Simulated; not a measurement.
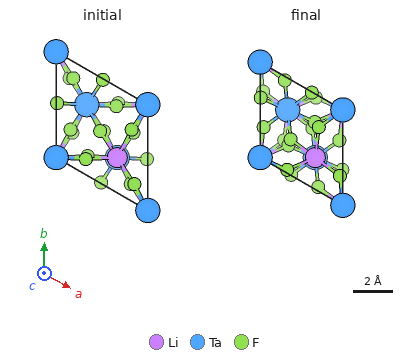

The structure of a crystal of LiTaF$_{6}$ (built on the database structure type) before (left) and after (right) a relaxation, at one scale.

The picture is a ball-and-stick view of the conventional cell (3 times the calculation's cell), seen along the c axis. Lengths and directions refer to the drawn axes.

Computed with an electronic-structure code, DFT, r2SCAN+rVV10, plane waves, PAW.

Input file:
```yaml
crystal:
  lattice:
    - [2.7775266362, 1.603605751, 4.5485804039]
    - [-2.7775266362, 1.603605751, 4.5485804039]
    - [0.0, -3.2072115021, 4.5485804038]
  atoms:
    - { symbol: Li, position: [0.5, 0.5, 0.5] }
    - { symbol: Ta, position: [0.0, 0.0, 0.0] }
    - { symbol: F, position: [0.7432580234, 0.2423516288, 0.7723307382] }
    - { symbol: F, position: [0.2423516288, 0.7723307382, 0.7432580234] }
    - { symbol: F, position: [0.7723307382, 0.7432580234, 0.2423516288] }
    - { symbol: F, position: [0.2567419766, 0.7576483712, 0.2276692618] }
    - { symbol: F, position: [0.7576483712, 0.2276692618, 0.2567419766] }
    - { symbol: F, position: [0.2276692618, 0.2567419766, 0.7576483712] }
kpoints:
  mp_grid: { grid: [6, 6, 6] }
hamiltonian:
  xc: r2scan
  dispersion: rvv10
scf:
  occupations: { method: fermi_dirac, width: 0.03 }
relax:
  f_tol: 0.01
  cell: {}
  max_steps: 120
```

Launched with:
```bash
dft run input.yaml --threads 4 --pin off --max-ram 4608MiB --backend cpu --events-out ev --progress --plain --runs-dir out
```

Question: Describe what moved and what it gained.

Answer: After 14 accepted moves (17 points after the start) the energy has fallen by 18.4 meV per atom. Largest force component: 0.011 eV/Å at the start, 0.00027 eV/Å at the end. The pressure goes from −1.23 to 0.00 GPa. The line search rejected the trial step at point 11 of the run, counted from 0. At 2 points the geometry stayed and the basis and grid were re-selected for the new cell (energy shift of 3.0 meV per atom at most each time). The largest moves relative to the cell, 0.57 Å, are those of F3, F4, F5, F6, F7 and F8. F8 goes along −b. Li and Ta stay in place. Cell: a = b 5.555 → 5.011 Å (−9.8 %), c 13.646 → 13.620 Å (−0.2 %). Volume −18.8 %. Some distances before and after: Li1–F3 2.029 → 1.988 Å. Among the angles between lasting bonds that change: Li1–F7–Ta2 175.3° → 141.6°. The space group stays R-3 (No. 148). The run took 2 min on 4 threads of Arm Neoverse V1, with other jobs on the host, peak memory 1.1 GiB.
